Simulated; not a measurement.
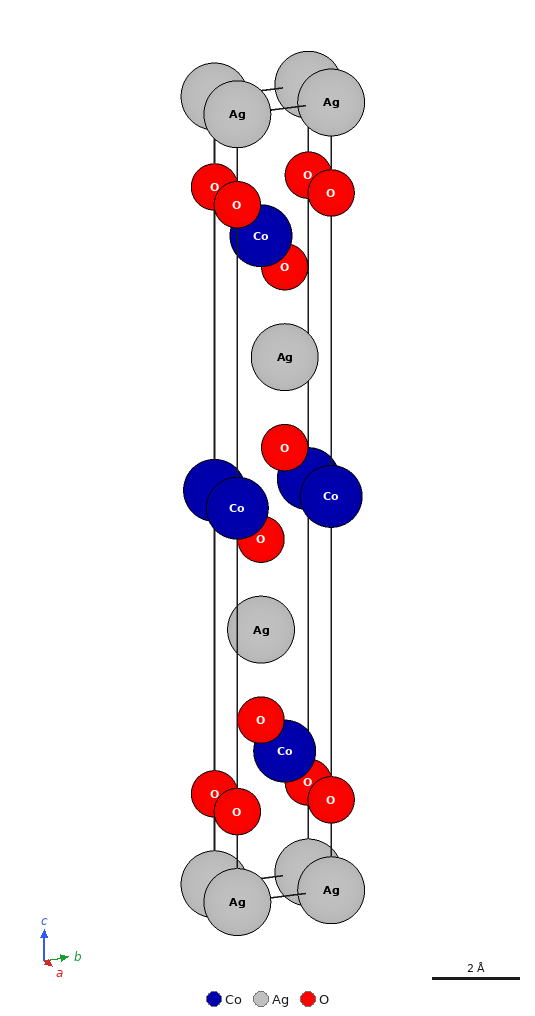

The figure gives a spheres-only picture of the atoms, viewed slightly off an axis. Atoms at the boundary of the conventional unit cell (the box) are drawn once for each face, edge or corner they touch.

CoAgO₂, delafossite (3R) type, space group R-3m (No. 166), a = 2.860 Å, b = 2.860 Å, c = 18.423 Å, α = 90.00°, β = 90.00°, γ = 120.00°. The initial geometry was a structure listed in the Materials Project. Earlier steps of the study may have refined or changed the cell and positions. It was run through an electronic-structure code as a DFT input.

This one geometry was computed with an electronic-structure code (DFT, plane waves, PAW) at four levels of theory: PBE, LDA, PBE with spin-orbit coupling and r2SCAN. It was relaxed beforehand with r2SCAN.

### Which level gives the highest pressure at this volume, and what does that say about its equilibrium volume?

Highest: PBE (5.8 GPa) and PBE with spin-orbit coupling (5.9 GPa), which points to the largest equilibrium volume. Lowest, with the smallest volume: LDA (-10.2 GPa). Levels within 0.5 GPa of each other can't be told apart.

### How does the band gap change with the level of theory?

LDA: a gap of 0.17 eV, indirect; PBE with spin-orbit coupling: a gap of 0.36 eV, indirect; PBE: a gap of 0.37 eV, indirect; r2SCAN: a gap of 1.07 eV, indirect.

### Collect the results in a table.

| level | cutoff (eV) | k-mesh of the run's cell | gap (eV) | pressure (GPa) |
| --- | --- | --- | --- | --- |
| PBE | 420 | 10×10×10 | 0.37 | 5.8 |
| LDA | 420 | 10×10×10 | 0.17 | -10.2 |
| PBE with spin-orbit coupling | 420 | 10×10×10 | 0.36 | 5.9 |
| r2SCAN | 500 | 10×10×10 | 1.07 | 0.0 |

Gaps are taken on the k-mesh, the band path or extra points of each run.

Time and hardware: 4 timed runs behind this (inputs of 4 atoms) needed 5.8 to 47 s of wall time each, on 2 threads of Arm Neoverse V2. Of these: PBE band structure, 5.8 s; LDA single point, 6.3 s; r2SCAN single point, 11 s. Launch command: `dft run input.yaml --threads 2 --pin off --max-ram 2211MiB --backend cpu --events-out ev --progress --plain --runs-dir out`. This isn't a like-for-like benchmark. The hosts were shared, and the program was a development build.
